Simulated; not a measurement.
Here is a crystal structure:

```
CELL_PARAMETERS angstrom
3.16997 0.00000 0.00000
-1.58498 2.74527 0.00000
0.00000 0.00000 10.41423
ATOMIC_POSITIONS crystal
Sn 0.00000 0.00000 0.50000
Sn 0.00000 0.00000 0.00000
O 0.66667 0.33333 0.40481
O 0.66667 0.33333 0.09519
O 0.33333 0.66667 0.59519
O 0.33333 0.66667 0.90481
```

Give a crystallographic description of this input.

Answer. Formula: SnO2. The lattice is primitive hexagonal and the space group P6_3/mmc (No. 194). Content of the cell: 2 Sn, 4 O (Z = 2). The polyhedra are SnO6 octahedra; they share edges. Each Sn has six O in a distorted octahedral arrangement at 2.08 Å. Each O has three Sn in a trigonal pyramidal arrangement at 2.08 Å. The contacts within bonding distance build SnO2 layers parallel to (001).

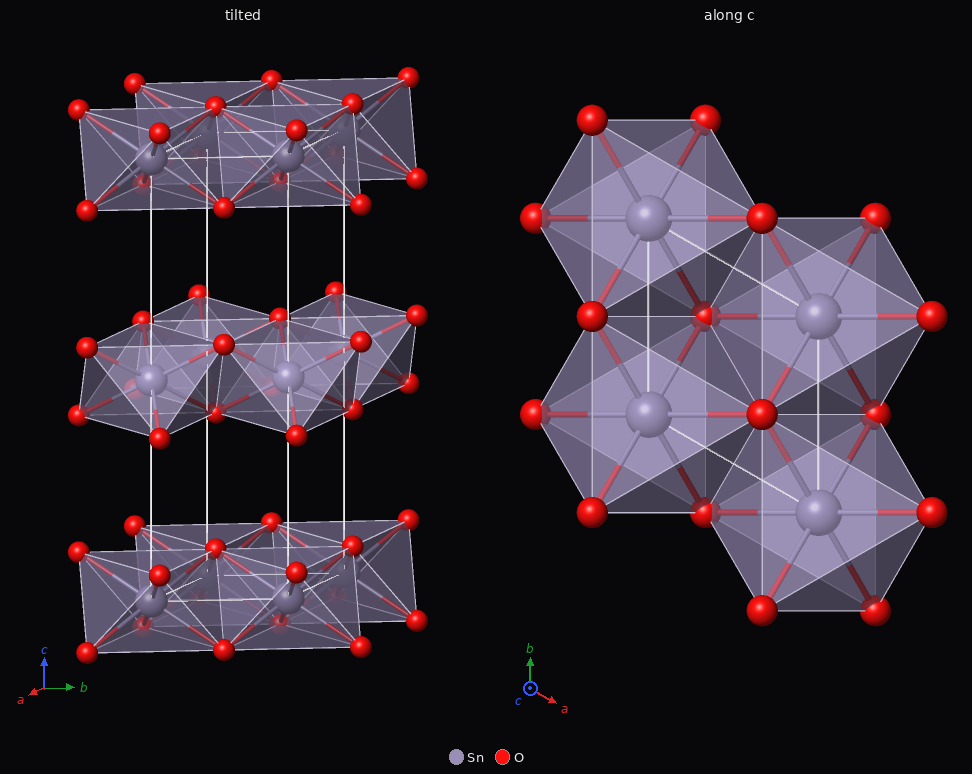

The crystal in a polyhedral representation, seen slightly off an axis and along the c axis. One conventional unit cell is framed, with atoms on its boundary repeated. Some neighbours outside the box are added.

Its origin is a structure listed in the Materials Project. Earlier steps of the study, as a rule a relaxation of our own, may have changed the cell and positions, so they can lie some per cent off the listed ones. A calculation with the program used it as input.

Run time: the LDA phonon run behind this took 53 s of wall time on 2 threads of Arm Neoverse V2, with a peak memory of 0.63 GiB. Launch command: `dft run input.yaml --threads 2 --pin off --max-ram 5120MiB --backend cpu --events-out ev --progress --plain --runs-dir out`. The host was shared, and the program was a development build.
